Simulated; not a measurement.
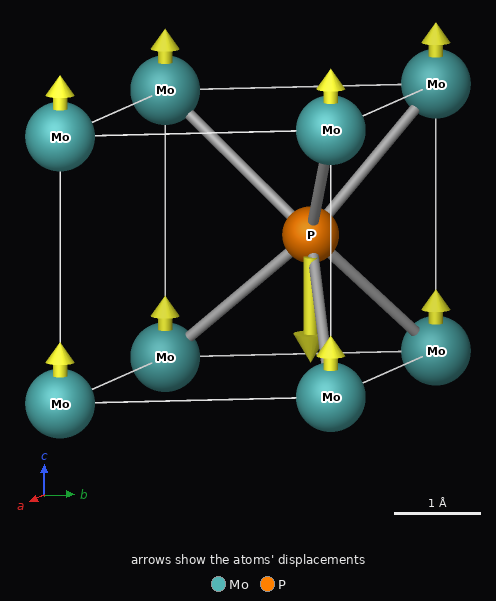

Phonons of a crystal of MoP relaxed at 12 GPa, space group P-6m2 (No. 187), at the zone centre. The optical levels lie at 424 (×2), 428 cm⁻¹. One mode is drawn. The yellow arrows give the relative displacements of the atoms. The picture is a ball-and-stick view of the cell of the calculation, seen slightly off an axis.

The calculation used DFT PBE, scalar-relativistic, plane waves, PAW. Settings: plane-wave cutoff 420 eV; k-point mesh 18 × 18 × 14; occupations fermi dirac; smearing width 0.15 eV; target pressure 12 GPa; no spin polarisation.

The frequencies depend somewhat on the k-mesh and the smearing.

Which of these frequencies is the drawn mode's?

The level at 428 cm⁻¹. This is the A₂″ mode, the highest optical level, infrared-active by symmetry. The P sublattice moves against the Mo sublattice, along c; the kinetic energy is shared as P 76 %, Mo 24 %. The crystal is a metal, so free carriers screen the infrared response.

Cost: the PBE phonon run behind this needed 2.1 min of wall time on one thread of Arm Neoverse V2, with a peak memory of 1 GiB. The host was shared, so the time is rough. The program was a development build.
